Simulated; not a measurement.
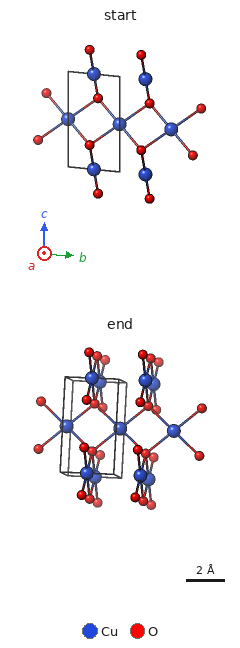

The structure of a crystal of CuO (set up in C2/c) before (top) and after (bottom) a relaxation, at one scale.

A ball-and-stick model of the cell of the calculation, repeated 1 × 2 × 1 with one cell outlined, seen along the a axis.

The run lets cell and atoms move.

The calculation used Kohn-Sham DFT of a periodic cell, PBEsol, built-in PAW.

The input:
```yaml
crystal:
  lattice:
    - [2.34185, -1.7113, 0.0]
    - [2.34185, 1.7113, 0.0]
    - [-0.8500274268, 0.0, 5.0578693947]
  atoms:
    - { symbol: Cu, position: [0.5, 0.0, 0.5] }
    - { symbol: Cu, position: [0.0, 0.5, 0.0] }
    - { symbol: O, position: [0.4184, 0.5816, 0.75] }
    - { symbol: O, position: [0.5816, 0.4184, 0.25] }
hamiltonian:
  xc: pbesol
  pseudopotentials: { kind: paw }
kpoints:
  mp_grid: { grid: [10, 10, 5] }
scf:
  occupations: { method: fermi_dirac, width: 0.05 }
output:
  forces: true
  stress: true
relax:
  f_tol: 0.01
  max_steps: 40
  cell: { stress_tol: 0.05 }
```

Run as
```bash
dft run input.yaml --threads 2 --pin off --max-ram 5120MiB --backend cpu --events-out ev --progress --plain --runs-dir out
```

### Summarise the run.

The largest moves relative to the cell, 0.33 Å, are those of O atoms. Cu stays in place. Cell: a = b 2.900 → 2.895 Å (−0.2 %), c 5.129 → 5.090 Å (−0.8 %), α 97.7° → 90.0°, β 97.7° → 90.0°, γ 72.3° → 89.8°. Volume +5.2 %. Some distances before and after: Cu–O 1.961 → 1.927 Å. Among the angles between lasting bonds that change: Cu–O–Cu 145.8° → 116.0°, Cu–O–Cu 104.0° → 115.7°, Cu–O–Cu 108.8° → 115.9°. The space group (tolerance 0.01 Å) goes from C2/c (No. 15) to Cccm (No. 66). The energy falls by 37.4 meV per atom in 15 accepted moves (21 points after the start). The largest force component goes from 0.36 to under 0.0001 eV/Å. The pressure goes from −2.72 to 0.00 GPa. The line search rejected the trial step at point 4 of the run, counted from 0. At 5 points the geometry stayed and the basis and grid were re-selected for the new cell (energy shift of 7.4 meV per atom at most each time). Cost: 28 s on 2 threads of AMD EPYC 9R45 96-Core Processor (Zen 5) (shared host), peak memory 0.51 GiB.
